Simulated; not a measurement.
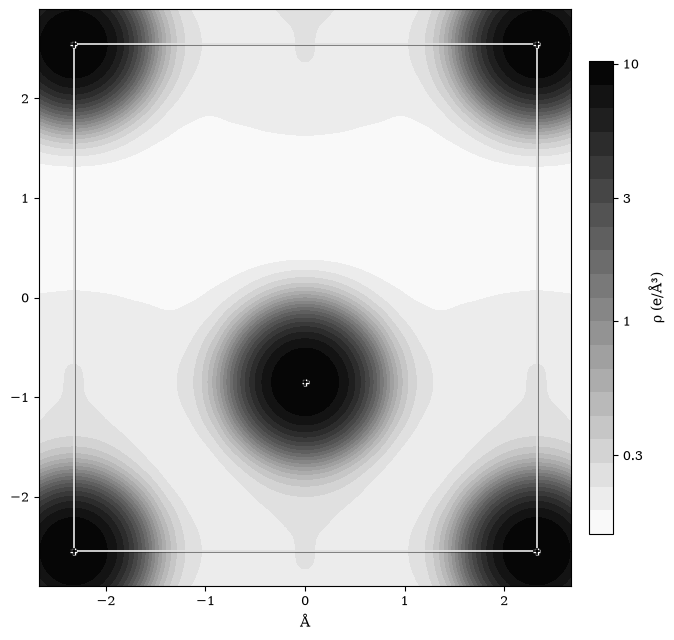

The valence pseudo-density on a plane through atoms (crosses mark nuclei in the plane).

The calculation used an electronic-structure code, DFT PBE, scalar-relativistic, plane waves, PAW.

Candidates:
A. Ti, a = 2.94 Å, b = 2.94 Å, c = 4.65 Å, α = 90.00°, β = 90.00°, γ = 120.00°. Space group P6₃/mmc; a cell that goes back to a database of computed crystals (as listed there, or changed since), not necessarily the ambient phase; computed without spin polarisation.
B. MoS2, a = 3.19 Å, b = 3.19 Å, c = 14.81 Å, α = 90.00°, β = 90.00°, γ = 120.00°. Space group P6₃/mmc; a cell that goes back to a database of computed crystals (as listed there, or changed since), not necessarily the ambient phase; computed without spin polarisation.

> Which candidate gave the map?

Candidate A: Ti on the (110) plane of the conventional cell, which holds Ti. Ti–Ti (2.88 Å): ρ is about 0.19 e/Å³ halfway.

Wall times: PBE cell relaxation (2 atoms), 2.8 s on 8 threads of Intel Xeon 6975P-C (Granite Rapids); PBE single point (6 atoms), 6.1 s on 4 threads of Arm Neoverse V2. Each time covers all that its run computed. The hosts were shared, so the times are rough. The program was a development build.
